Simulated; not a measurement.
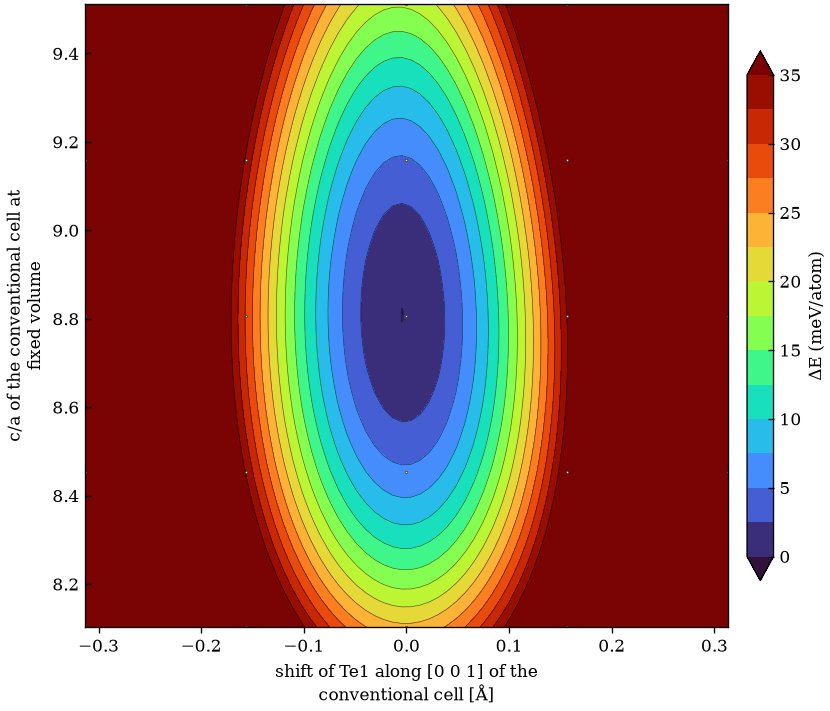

Te4Pt3 (R-3m, No. 166; 7 atoms in the cell). 
- The energy is mapped over a free internal coordinate and the cell.
- Coordinates scanned: (1) shift of Te1 along [0 0 1] of the conventional cell, Cartesian (0 0 1), its symmetry partners moved as symmetry demands (measured in the relaxed cell); (2) c/a of the conventional cell at fixed volume.
- Nothing is relaxed (all other coordinates fixed).
- The grid has 5 × 5 points.
- Points are written as (first, second).
- Energies: meV/atom, counted from the lowest grid point.
- Method: DFT PBEsol, scalar-relativistic, plane waves, PAW. Settings: cutoff 420 eV, k-mesh 12×12×12, gaussian smearing 0.15 eV, no spin polarisation.

In the figure: filled contours, dots at the grid points, one colour for all values above the top of the scale. Between grid points the surface is interpolated.

Question: Where is the minimum, and how stiff is the well along each coordinate?

Answer: The interpolated minimum is at the first coordinate ≈ 0.000 Å, the second coordinate ≈ 8.807. The curvatures there are about 19 eV/Å² and 0.58 eV, with a cross term of about 0.1 eV/Å (per cell of 7 atoms). Round the minimum the two coordinates are nearly uncoupled.

PAW datasets: the set soft_1.

The run behind this (7 atoms in its input) needed 24 min of wall time on 4 threads of Arm Neoverse N1. Command: `dft run input.yaml --threads 4 --pin off --max-ram 8192MiB --backend cpu --events-out ev --progress --plain --runs-dir out`. The host was shared, so the time is rough. The program was a development build.
